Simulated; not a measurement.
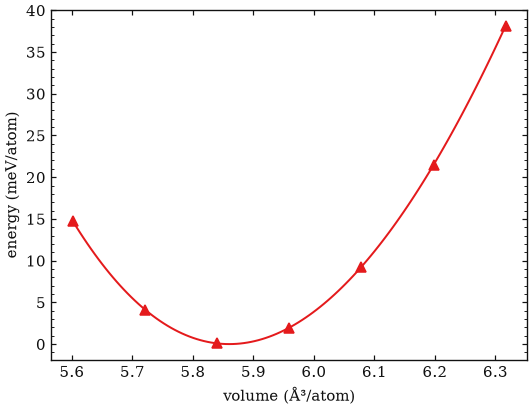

The picture above shows the energy against volume.

Calculation: all-electron LAPW DFT, no spin polarisation; energies at scaled volumes of the given cell, shape and fractions fixed, counted from the fit's minimum, third-order Birch-Murnaghan fit. Level: PBEsol.

**For which of these solids was it computed?**
A. AlP, F-43m (No. 216)
B. BN, F-43m (No. 216)
C. Rh, P6_3/mmc (No. 194)

B, BN: energy from 0.08 meV/atom to 38.15 meV/atom, V0 5.86 Å³/atom, B0 386 GPa. The others give: Rh, energy from 1 meV/atom to 138 meV/atom, V0 13.55 Å³/atom, B0 293 GPa; AlP, energy from 0.52 meV/atom to 30.08 meV/atom, V0 20.45 Å³/atom, B0 86.6 GPa.

For Rh, limits of the calculation: shape and atomic fractions are frozen while scaling, which makes layered, chain and framework solids too stiff.

Timing: 3 timed runs behind this (PBEsol equation of state; inputs of 2 atoms) took 40 s to 2.7 min of wall time each, on one thread of various Arm Neoverse and Intel Xeon processors. The hosts were shared, and the program was a development build.
